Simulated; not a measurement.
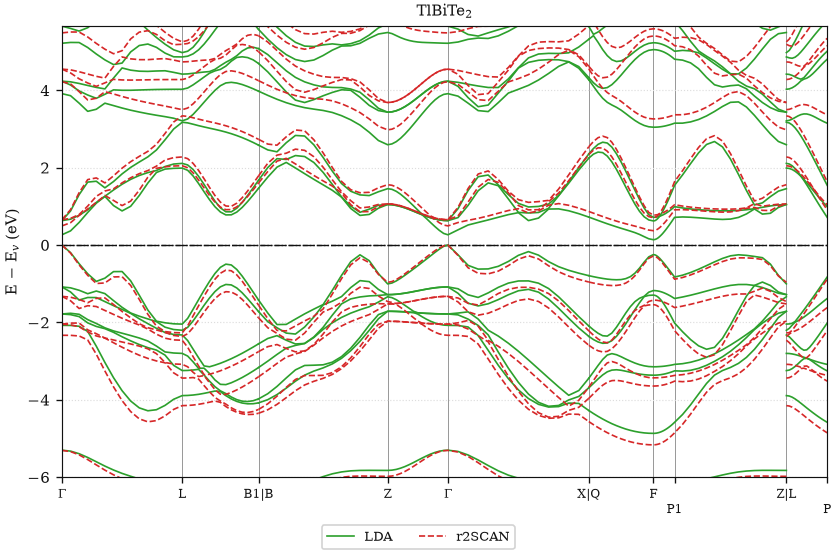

Band structures of TlBiTe₂, space group R-3m, 4 atoms in the primitive cell (a = 4.527 Å, c = 23.118 Å (hexagonal axes)), by two methods on the same cell. Each is counted from its own valence-band top.

### How do the methods compare?

LDA gives a gap of 0.14 eV along the path and r2SCAN gives a gap of 0.37 eV along the path. Over the top 3 filled bands the two differ by 0.17 eV on average.

Settings. LDA: built-in PAW, no spin polarisation, no spin-orbit coupling, 7×7×7 k mesh, 420 eV cutoff, Fermi-Dirac smearing of 0.05 eV. r2SCAN: built-in PAW, no spin polarisation, no spin-orbit coupling, 7×7×7 k mesh, 500 eV cutoff, Fermi-Dirac smearing of 0.05 eV.

In reduced coordinates of the cell that was run, L is (0.5, 0, 0), B1 is (0.5, 0.186, −0.186), B is (0.814, 0.5, 0.186), Z is (0.5, 0.5, 0.5), X is (0.343, 0, −0.343), Q is (0.657, 0.343, 0), F is (0.5, 0.5, 0), P1 is (0.657, 0.657, 0.186) and P is (0.814, 0.343, 0.343). The cell's inner coordinates are idealised or old. Spin-orbit coupling is left out, which matters for Bi, Tl and Te and can close so small a gap. The PAW data sets were made with another functional. With spin-orbit coupling the bands at Γ invert, which makes this a topological insulator.

Wall times with 4 atoms in the input: LDA band structure, 30 s on one thread of Intel Xeon at 2.3 GHz; r2SCAN band structure, 40 s on 2 threads of Arm Neoverse V1. Each time covers all that its run computed. The hosts were shared, so the times are rough. The program was a development build.
